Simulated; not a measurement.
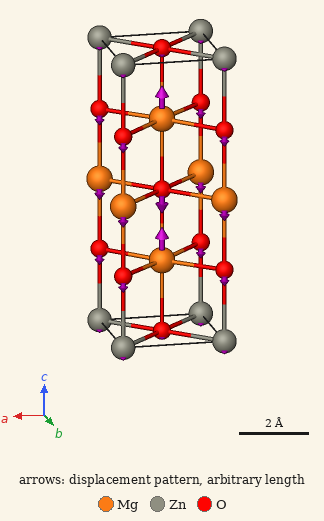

Phonons of a crystal of Mg$_{3}$ZnO$_{4}$, space group P4/mmm (No. 123), at the zone centre. The optical levels lie at 140 (×2), 197 (×2), 214, 250 (×2), 294, 315 (×2), 342, 362 (×2), 364, 371 (×2), 398 (×2), 493, 551, 586 cm⁻¹. One mode is drawn. The purple arrows are the displacements of the atoms (eigenvector over the root of the mass), of arbitrary overall length and sign. Style: ball-and-stick. Shown: the cell of the calculation, from a free direction.

Method: DFT PBE, scalar-relativistic, plane waves, PAW. (plane-wave cutoff 420 eV; k-point mesh 10 × 10 × 4; occupations gaussian; smearing width 0.05 eV; no spin polarisation)

Frequencies are those without the non-analytic (LO–TO) term.

To which level does it belong?

The level at 364 cm⁻¹. This is the A₂u mode, optical level 9 of 14, counted from below, infrared-active by symmetry. The Mg (2h) sublattice moves against the O (1d) and Mg (1b) and O (2g) and Zn and O (1c) sublattices, along c; it stretches the Mg–O bonds (2.14 Å); the kinetic energy is shared as Mg 77 %, O 21 %, Zn 2 %.

The PBE phonon run behind this took 80 s (wall time) on 2 threads of Intel Xeon Platinum 8488C (Sapphire Rapids), with a peak memory of 0.66 GiB. The command was `dft run input.yaml --threads 2 --pin off --max-ram 5120MiB --backend cpu --events-out ev --progress --plain --runs-dir out`. The host was shared with other jobs. The program was a development build.
